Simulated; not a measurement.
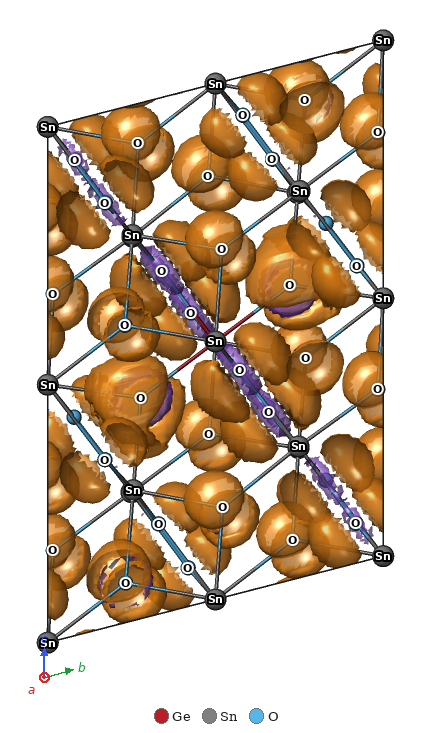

Ge on a tin site in SnO2 (48-site supercell, charge +1 at the neutral defect's positions). Change of density from the neutral defect, for each electron removed, positive where density is lost: orange surfaces at +0.003 and purple ones at −0.003 1/Å³, in the supercell (defect at the centre) seen along the a axis (the regions close to the nuclei are left out). Cores are masked to 0.8 Å (Ge), 0.9 Å (Sn) and 0.6 Å (O).

Host space group Pnnm; k mesh 2×2×1, Gaussian smearing of 0.05 eV; spin-polarised; the charge is compensated by a uniform background, with no correction for the cell's size. The host cell comes from a database of computed structures, not from a measurement. Periodic copies of the defect are only 7.6 Å apart, so its states may overlap. The defect started at one place with small seeded moments; other sites and spin states weren't tried.

Theory: DFT PBE, scalar-relativistic, plane waves, PAW.

In a PAW calculation such maps are meaningful between the atoms, not at the nuclei.

Question: Does the defect hold the charge?

Answer: The map is the change of the whole density, so it holds the host's screening as well as the carrier: under 10 % of it stands above the even share that like atoms far from the site hold, and about 20 % lies on the seven atoms within 2.1 Å of the site, out of 48.
Shares are sums over atomic cells sized by the Bader volumes.
Semilocal functionals spread out holes in oxides and halides, where they can trap themselves on one or two anions.
The moment goes from 0.0 to 0.3 μB; a value that isn't whole means levels partly filled under the smearing.
The charged cell has no gap at its Fermi level and the moment changes by less than the charge: the charge is exchanged largely with partly filled bands or levels, so in this small cell it isn't a clean charge state of the defect, whatever the isolated defect does.

Run times: 3.2 min (charged defect), 11 s (perfect supercell) and 2.7 min (neutral defect), on 4 threads of Arm Neoverse V1, on a shared host.
